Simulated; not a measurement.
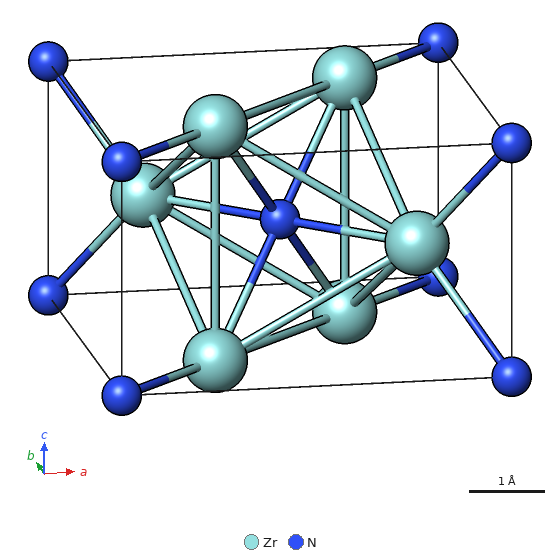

Normal modes of solid Zr2N, at the zone centre. The picture is a ball-and-stick view of the cell of the calculation, seen slightly off an axis.

The calculation used DFT LDA, scalar-relativistic, plane waves, PAW. (plane-wave cutoff 420 eV; k-point mesh 8 × 8 × 12; occupations fermi dirac; smearing width 0.15 eV; no spin polarisation)

The frequencies depend somewhat on the k-mesh and the smearing.

Question: Which optical modes does it have, at what frequencies, and is it stable there?

Answer: The calculation's cell holds 6 atoms, so there are 15 optical modes, in 11 levels. The optical modes span B₁g + E_g + A₂g + 2B₁u + A₁g + 3E_u + B₂g + A₂u. No level is unstable.

```tsv
level	symmetry	frequency (cm⁻¹)	activity
1	B₁g	47	Raman-active
2	E_g	178	Raman-active
3	A₂g	200	silent
4	B₁u	207	silent
5	A₁g	211	Raman-active
6	E_u	215	infrared-active
7	B₂g	288	Raman-active
8	E_u	473	infrared-active
9	B₁u	533	silent
10	E_u	545	infrared-active
11	A₂u	557	infrared-active
```

In this calculation the crystal has no gap, so free carriers would screen its infrared response.

The modes drawn as arrows (one member of each degenerate set), 6 of the levels:

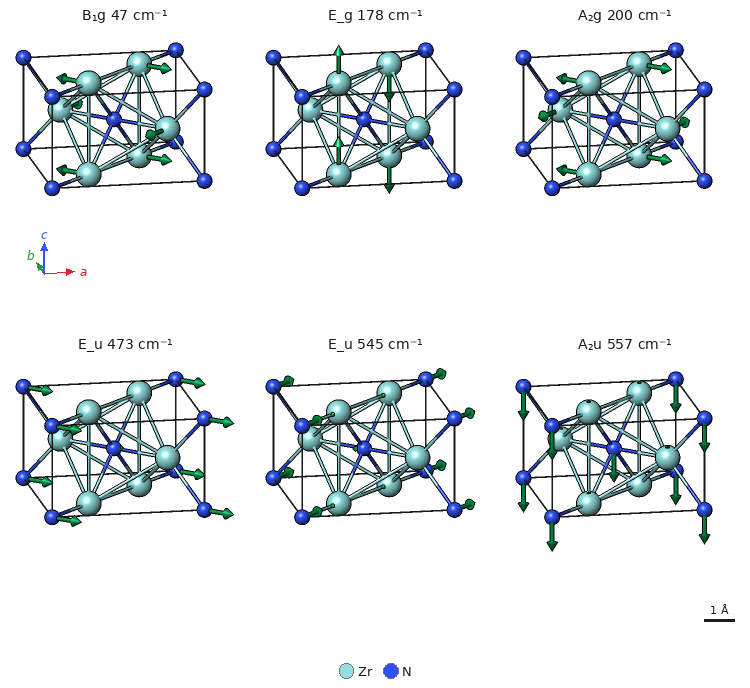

The LDA phonon run behind this took 31 min of wall time on 4 threads of Intel Xeon at 2.5 GHz (Skylake/Cascade Lake), with a peak memory of 3.6 GiB. Command: `dft run input.yaml --threads 4 --pin off --max-ram 12288MiB --backend cpu --events-out ev --progress --plain --runs-dir out`. The host was shared, so the time is rough. The program was a development build.
